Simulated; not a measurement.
# MnS: what the fields show

Input file:

```
crystal:
  lattice:
    - [3.89267489, 1.0e-10, 4.12192e-05]
    - [-1.9463374449, 3.3711553435, -4.12192e-05]
    - [1.9463730038, -1.1237389777, 3.3187953431]
  atoms:
    - { symbol: Mn, position: [-0.003018493, 0.003018493, 0.0090471533], spin: 4.56 }
    - { symbol: S, position: [0.753018493, 0.246981507, 0.7409528467], spin: 0.14 }
basis:
  ecutwfc: 420
kpoints:
  mp_grid: { grid: [9, 9, 10] }
hamiltonian:
  xc: pbe
scf:
  occupations: { method: gaussian, width: 0.1 }
output:
  forces: true
  stress: true
  eigenvalues: true
  populations: true
  write_density: true
  write_potential: true
  elf: true
  volumetric_format: npy
magnetization:
  spin_polarized: true
```

Command:

```sh
dft run input.yaml --threads 2 --pin off --max-ram 5120MiB --backend cpu --events-out ev --progress --plain --runs-dir out
```

Below, planes, directions and counts refer to the conventional cell (a = 3.89 Å, b = 3.89 Å, c = 9.96 Å, α = 90.00°, β = 90.00°, γ = 120.00°).

Space group R3m (the run itself found Cm); changed on purpose from its base cell (band edges of the strained film's bulk); spin-polarised.

These are results of DFT PBE, scalar-relativistic, plane waves, PAW, not measurements.

Core electrons are frozen (PAW), and the valence fields are smoothed inside the atomic spheres.

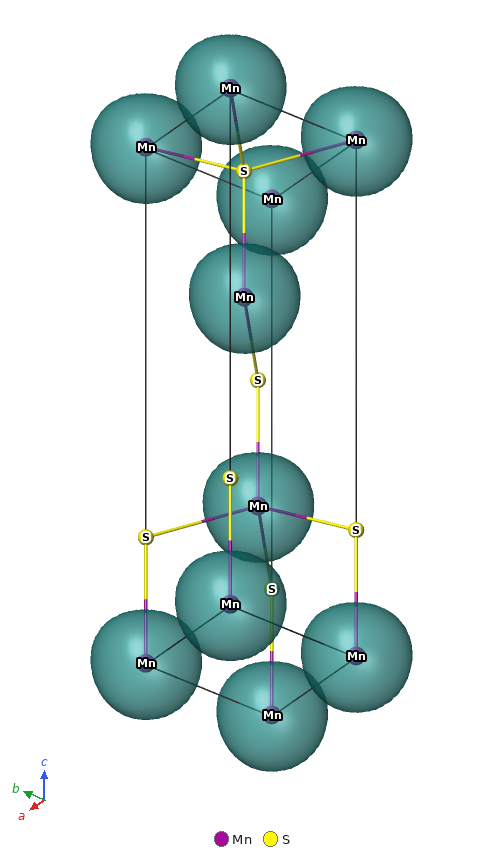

Figure 1. Isosurfaces of the magnetisation density (up minus down) at +0.15 (teal) and −0.15 e/Å³ (pink), seen at an oblique angle. Sticks mark near contacts.

Question: Describe the spin distribution.

Answer: The largest spin moments sit on Mn: +4.1 μB (×3) in one cell of 6 atoms, with smaller moments on other sites: S (up to +0.12 μB): parallel main moments, as the calculation's own cell holds one site of this kind. The cell of the calculation (2 atoms) carries 4.9 μB of net spin moment. Only one sign reaches the isovalue.

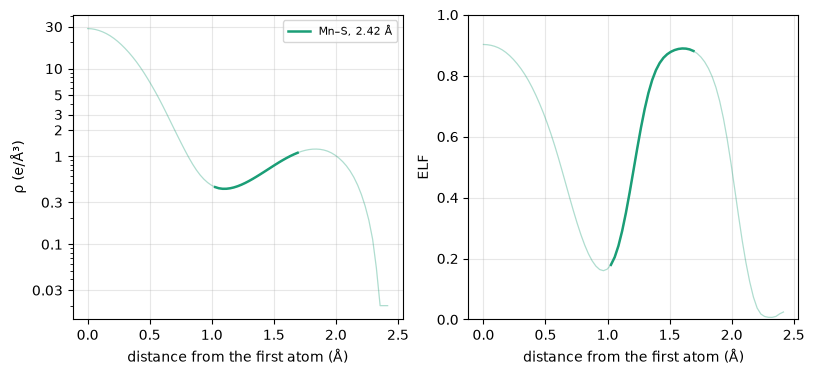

Figure 2. Valence electron density and electron localisation function along straight lines between neighbouring atoms. Thin, pale parts lie inside the atomic spheres.

Question: What can be read from the curves?

Answer: Mn–S (2.42 Å): the density is about 0.46 e/Å³ at the midpoint; the ELF peaks at about 0.90 in the valence shell of S, 0.8 Å from its nucleus, and is about 0.50 at the midpoint.

Question: Does the calculation give a band gap?

Answer: It has no gap at the Fermi level in this calculation; for some compounds with open d or f shells that is a failure of the functional, or of the magnetic order tried, and not a property.

The PBE single point behind this (2 atoms in its input) took 32 s of wall time on 2 threads of Arm Neoverse V1, with a peak memory of 0.61 GiB. The host was shared, so the time is rough. The program was a development build.
